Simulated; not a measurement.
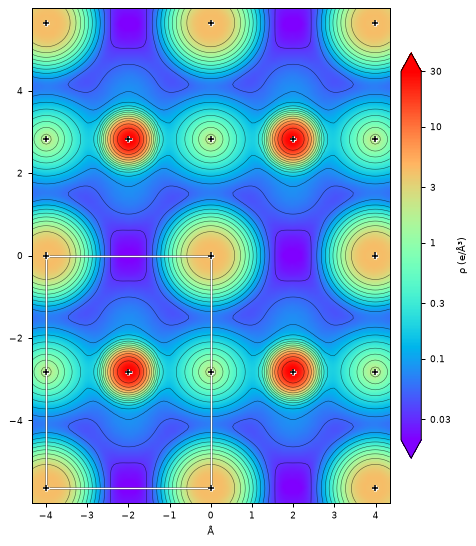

The valence pseudo-density on a plane through atoms (crosses mark nuclei in the plane).

The calculation used DFT, HSE06, plane waves, PAW.

Candidates:
A. KMgH3, a = 3.99 Å, b = 3.99 Å, c = 3.99 Å, α = 90.00°, β = 90.00°, γ = 90.00°. Space group Pm-3m; started from the measured structure prototype, which need not be the ambient phase.
B. Rb3Bi, a = 9.12 Å, b = 9.12 Å, c = 9.12 Å, α = 90.00°, β = 90.00°, γ = 90.00°. Space group Fm-3m; started from the cubic alkali pnictide (D0_3 / full Heusler) prototype, which need not be the ambient phase; changed on purpose from its base cell (hydrostatic strain +1.5%).

Question: Which candidate gave the map?

Answer: Candidate A: KMgH3 on the (101) plane of the conventional cell, which holds K, Mg and H. Mg–H (2.00 Å): ρ at the midpoint is about 0.19 e/Å³. K–H (2.82 Å): the density is about 0.07 e/Å³ at the midpoint.

Time and hardware: of two timed runs behind this (HSE06 single point; inputs of 4 to 5 atoms), the shorter needed 9.6 s of wall time and the longer 66 s, on 4 threads of Arm Neoverse V1 or Arm Neoverse V2. The hosts were shared, and the program was a development build.
